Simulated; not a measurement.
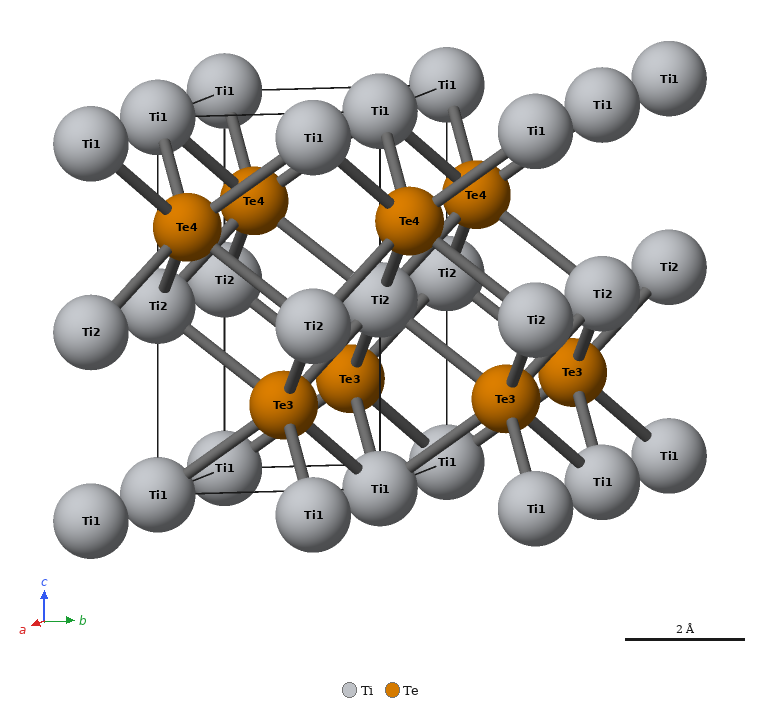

Figure 1. The structure (ball-and-stick view of the cell of the calculation, repeated 2 × 2 × 1, seen slightly off an axis; atoms are numbered from 1 in the order of the input). Near neighbours in the crystal (not all of them lie inside the picture): Ti has 6 Te at 2.74 Å; Te has 6 Ti at 2.74 Å.

# TiTe: single-point calculation

- system: TiTe (P6₃/mmc, 4 atoms in the cell)
- method: DFT LDA, scalar-relativistic, plane waves, PAW, no spin polarisation

The structure derives from an entry of the Crystallography Open Database. Figures and captions count atoms from 1; the log counts them from 0 in places.

**Input file**
```yaml
crystal:
  lattice:
    - [3.842, 0.0, 0.0]
    - [-1.921, 3.3272696013, 0.0]
    - [0.0, 0.0, 6.403]
  atoms:
    - { symbol: Ti, position: [0.0, 0.0, 0.0] }
    - { symbol: Ti, position: [0.0, 0.0, 0.5] }
    - { symbol: Te, position: [0.3333333333, 0.6666666667, 0.25] }
    - { symbol: Te, position: [0.6666666667, 0.3333333333, 0.75] }
basis:
  ecutwfc: 420
  fft_grid_basis: typed
kpoints:
  mp_grid: { grid: [9, 9, 6] }
hamiltonian:
  xc: lda
  pseudopotentials: { kind: paw }
scf:
  occupations: { method: gaussian, width: 0.05 }
output:
  forces: true
  stress: true
  eigenvalues: true
  bader: true
  write_density: true
  volumetric_format: npy
```

Launch command:
```bash
dft run input.yaml --threads 1 --pin off --max-ram 2560MiB --backend cpu --events-out ev --progress --plain --runs-dir out
```

**Output**
```
Engine: dft, aarch64-unknown-linux-gnu
Pseudopotentials: kind: paw
Pseudopotential: Ti, paw, valence charge 12, recommended cutoff 420 eV (normal), Ti.paw
Pseudopotential: Te, paw, valence charge 16, recommended cutoff 420 eV (normal), Te.paw
Functional definition: SPW92
  exchange = slater_x
  correlation = pw_c
Crystal: 4 atoms, lattice volume = 81.852 Å³
Basis set: ecut = 420 eV, 1617 PW (Γ)
Bands: 34, of which v1, the nominal top of the filled ones, is band 28 counted from 1 (27 counted from 0)
Symmetry: 24 space group operations
Space group: P63/mmc (ITA 194), of the structure as read, at distance tolerance 4.3e-5 Å
k-points: 48 of 486
Non-local potential: Ti, projectors of the file, l = 0: 3, l = 1: 2, l = 2: 3, l = 3: 1
Non-local potential: Te, projectors of the file, l = 0: 2, l = 1: 2, l = 2: 2, l = 3: 2
PAW form: soft (Blöchl's): semilocal exchange-correlation on the pseudo side does not see the compensation charge
PAW frozen core: Ti, regenerated for the run's functional, and the local potential with it (the file was generated under x = pbe(κ = 0.804, μ = 0.2195149727645171), c = pbe(β = 0.06672455060314922))
PAW frozen core: Te, regenerated for the run's functional, and the local potential with it (the file was generated under x = pbe(κ = 0.804, μ = 0.2195149727645171), c = pbe(β = 0.06672455060314922))
PAW one-centre angular grid: Ti, 590 points (default); XC on 64 Gauss nodes
PAW one-centre angular grid: Te, 590 points (default); XC on 64 Gauss nodes
Initial density: superposition of atomic densities (neutral atoms: chi_scale 0, normalization atom), corrected by the library's trained network
Initial wavefunctions: pseudopotential atomic-orbital guess
Functional: x = slater, c = lda
SCF iter   1: F=—  HF=-18557.628190 eV  |F-HF|=—  |Δ(HF+E_count)|=         —  Δρ=5.65e-3  dr2=1.01e-2  ethr=1.77e-3  ⟨swp⟩=6.2  Hψ=7080  notcnv=0
preconditioner: auto → Kerker (q_TF=auto, 2.561 Å⁻¹)  [metal: Δε(μ)=0.023 eV  Ē_g=6.321 eV  σ=0.050 eV  W_gap=0.26  n_scr=22 (ndim 8)  ℏωp=18.4 eV  f_vac=0.000  D(μ)=5.13/eV (n_scr^D=42)]
SCF iter   2: F=—  HF=-18557.624706 eV  |F-HF|=—  |Δ(HF+E_count)|=   3.48e-3  Δρ=3.09e-3  dr2=3.65e-3  ethr=1.80e-5  ⟨swp⟩=2.5  Hψ=2848  notcnv=0  defer=7
SCF iter   3: F=—  HF=-18557.623835 eV  |F-HF|=—  |Δ(HF+E_count)|=   8.71e-4  Δρ=5.70e-4  dr2=2.56e-4  ethr=6.52e-6  ⟨swp⟩=2.0  Hψ=2830  notcnv=0  defer=8
SCF iter   4: F=—  HF=-18557.623763 eV  |F-HF|=—  |Δ(HF+E_count)|=   7.19e-5  Δρ=9.34e-5  dr2=9.16e-6  ethr=4.57e-7  ⟨swp⟩=2.0  Hψ=2060  notcnv=0  defer=9
SCF iter   5: F=—  HF=-18557.623762 eV  |F-HF|=—  |Δ(HF+E_count)|=   1.30e-6  Δρ=3.42e-5  dr2=1.09e-6  ethr=1.64e-8  ⟨swp⟩=2.0  Hψ=1962  notcnv=0  defer=9
SCF iter   6: F=—  HF=-18557.623762 eV  |F-HF|=—  |Δ(HF+E_count)|=   1.62e-7  Δρ=1.24e-5  dr2=1.64e-7  ethr=1.95e-9  ⟨swp⟩=2.2  Hψ=2470  notcnv=0  defer=9
SCF iter   7: F=-18557.623762 eV  HF=-18557.623762 eV  |F-HF|=3.27e-9  |Δ(HF+E_count)|=   7.90e-9  Δρ=3.17e-6  dr2=1.20e-8  ethr=1.79e-10  ⟨swp⟩=7.2  Hψ=6171  notcnv=0
SCF 1 converged in 7 iterations: F = -18557.623762 eV  dr2 = 1.20e-8
  greatest PAW one-centre occupation: 0.999 electrons in one spin orbital (limit 2), on the Te atom at site 3 (counted from 0), in its partial waves of l = 2
SCF converged after 7 iterations
Free energy (F): -18557.623762 eV
Harris-Foulkes:  -18557.623762 eV  (|F-HF|=3.27e-9)
Internal energy: -18557.617378 eV  (E = F + TS)
E sigma→0 (E₀):  -18557.620570 eV
Entropy (-TS):   -0.006384 eV (-1.596 meV/atom)
Fermi energy:    14.339514 eV
--- Per-component energies (eV) ---
  E_band       = -681.691520
  E_kinetic    = 918.263305
  E_local      = -3596.192971  (includes V_loc(G=0)·N_el)
  E_nonlocal   = -579.805261
  E_hartree    = 2074.941721
  E_xc         = -445.167008
  E_vxc        = -458.613350  (∫ρ·V_xc dr)
  E_paw        = -11022.737366  (= ΣΔE_a)
  E_vpaw       = -1115.225255  (= ΣTr[D̂ρ^β])
  E_aug_tail   = -0.000252  (compensation charges beyond the density's cutoff)
  E_ewald      = -5908.928768
  E_core_change = 2.009223  (= ΣΔE_core)
  E_smearing   = -0.006384  (= −TS)
  E_closure    = 0.000000  (closes the sum)
  Σ components = -18557.623762   (vs F -18557.623762, Δ=0.00e0)
--- Forces (eV/Å), atoms counted from 1 ---
  atom   1  Ti     0.00000000     0.00000000    -0.00000000
  atom   2  Ti     0.00000000     0.00000000    -0.00000000
  atom   3  Te    -0.00000000     0.00000000    -0.00000000
  atom   4  Te     0.00000000    -0.00000000     0.00000000
  max |Σ_I F_I| component: 6.94e-18 eV/Å
--- Stress (GPa, compression-positive) ---
       -1.052430       0.000000       0.000000
       -0.000000      -1.052430       0.000000
        0.000000       0.000000       3.994564
  P = ⅓ Tr σ = 0.6299 GPa (6.299 kbar)
--- Band table (eV; the first three rows and the last of 48) ---
  k-point 0: bands = ["-42.3775", "-42.3626", "-23.2859", "-23.2859", "-23.2849", "-23.2849", "-23.2683", "-23.2683", "-23.2625", "-23.2625", "-23.2619", "-23.2605", "-19.0222", "-19.0222", "-19.0193", "-19.0030", "-19.0030", "-18.8448", "0.2456", "1.9707", "7.2344", "10.6042", "10.6042", "12.6741", "13.2563", "13.4625", "13.4625", "13.7698", "13.7698", "13.9052", "13.9052", "15.2700", "15.2700", "16.6382"]
  k-point 1: bands = ["-42.3765", "-42.3636", "-23.2860", "-23.2860", "-23.2852", "-23.2852", "-23.2677", "-23.2677", "-23.2626", "-23.2626", "-23.2618", "-23.2605", "-19.0209", "-19.0209", "-19.0078", "-19.0043", "-19.0043", "-18.8567", "0.3298", "1.7994", "7.5568", "10.6982", "10.6982", "12.0347", "12.7995", "12.7995", "13.5414", "13.8342", "13.8342", "14.4803", "14.4803", "15.3322", "15.3322", "16.1349"]
  k-point 2: bands = ["-42.3738", "-42.3663", "-23.2863", "-23.2863", "-23.2859", "-23.2859", "-23.2661", "-23.2661", "-23.2633", "-23.2633", "-23.2615", "-23.2608", "-19.0174", "-19.0174", "-19.0078", "-19.0078", "-18.9762", "-18.8890", "0.5740", "1.3979", "8.4039", "10.8483", "10.9773", "10.9773", "12.0508", "12.0508", "14.0029", "14.0181", "14.0181", "14.5557", "14.5557", "15.3625", "15.9721", "15.9721"]
  k-point 47: bands = ["-42.3673", "-42.3673", "-23.2909", "-23.2909", "-23.2866", "-23.2866", "-23.2598", "-23.2598", "-23.2580", "-23.2580", "-23.2556", "-23.2556", "-19.0502", "-19.0502", "-19.0431", "-19.0431", "-18.9123", "-18.9123", "2.1956", "2.1956", "8.5092", "8.5092", "9.0977", "9.0977", "10.5661", "10.5661", "14.0502", "14.0502", "14.7666", "14.7666", "15.5580", "15.5580", "15.5843", "15.5843"]
--- Bader charges: 4 sites ---
  site symbol  charge [e]  shift [e]
     0     Ti      1.0701     0.0023
     1     Ti      1.0701     0.0023
     2     Te     -1.0701     0.0023
     3     Te     -1.0701     0.0023
  estimated error of the sums over rays = 6.6e-4 e
```

**Results in brief**

- outcome: converged
- space group (tolerance 0.01 Å): P6₃/mmc (194)
- electrons treated: 56
- free energy: −18557.6238 eV
- Fermi energy: 14.340 eV
- gap on the k-point mesh: none (metallic)
- pressure: 0.63 GPa
- largest force (length of the vector): under 0.001 eV/Å
- hardware: 1 thread of Arm Neoverse V1, 112 GiB of memory available, shared host
- wall time: 34 s
- peak memory: 0.38 GiB
